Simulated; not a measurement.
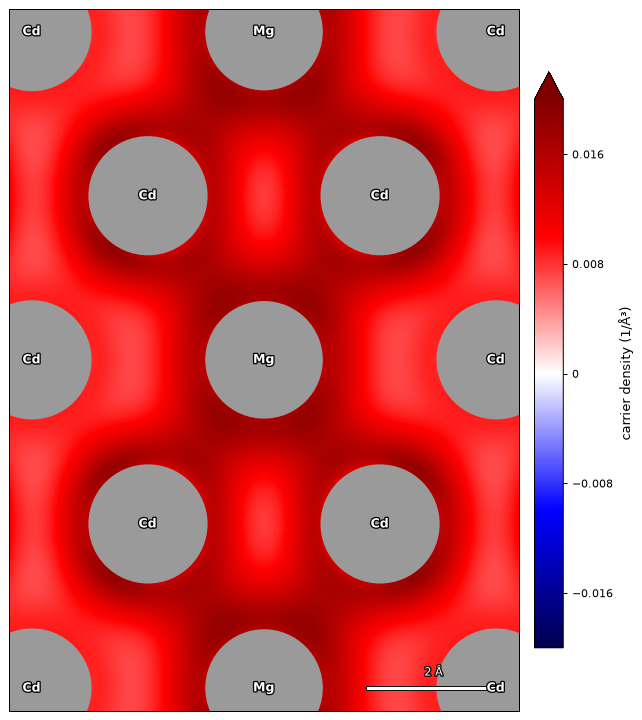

Figure. MgCd$_{3}$. Where the extra electron sits when 0.1 electron is added to the 4-atom cell of the calculation (uniform compensating background, atoms fixed); the change of density for each carrier, counted positive where the carrier is: a map on the (101) plane of the conventional cell, with grey discs over the atomic cores. Cores are masked to 0.9 Å (Mg) and 0.9 Å (Cd).

Space group Fm-3m; the calculation finds a residual pressure of about −5 GPa at this fixed cell. The cell comes from a database of computed structures, not from a measurement.

The calculation used DFT LDA, scalar-relativistic, plane waves, PAW.

In a PAW calculation such maps are meaningful between the atoms, not at the nuclei.

> Where does the doped charge go?

The added electron is spread through the whole cell, and no element is preferred much beyond its share of the volume; the electrons' screening of the uniform background evens it out.
Over the whole cell, outside the cores, it is densest 1.2 Å from a magnesium nucleus.
The counter-flow of charge adds up to under 0.1 e for each carrier.
These are shares of the net change, screening included; the states that take the carrier can be more concentrated.

Of two timed runs behind this (inputs of 4 atoms), the shorter took 31 s of wall time and the longer 34 s, on one thread of Arm Neoverse N1. Launch command: `dft run input.yaml --threads 1 --pin off --max-ram 2560MiB --backend cpu --events-out ev --progress --plain --runs-dir out`. The hosts were shared with other jobs. The program was a development build.
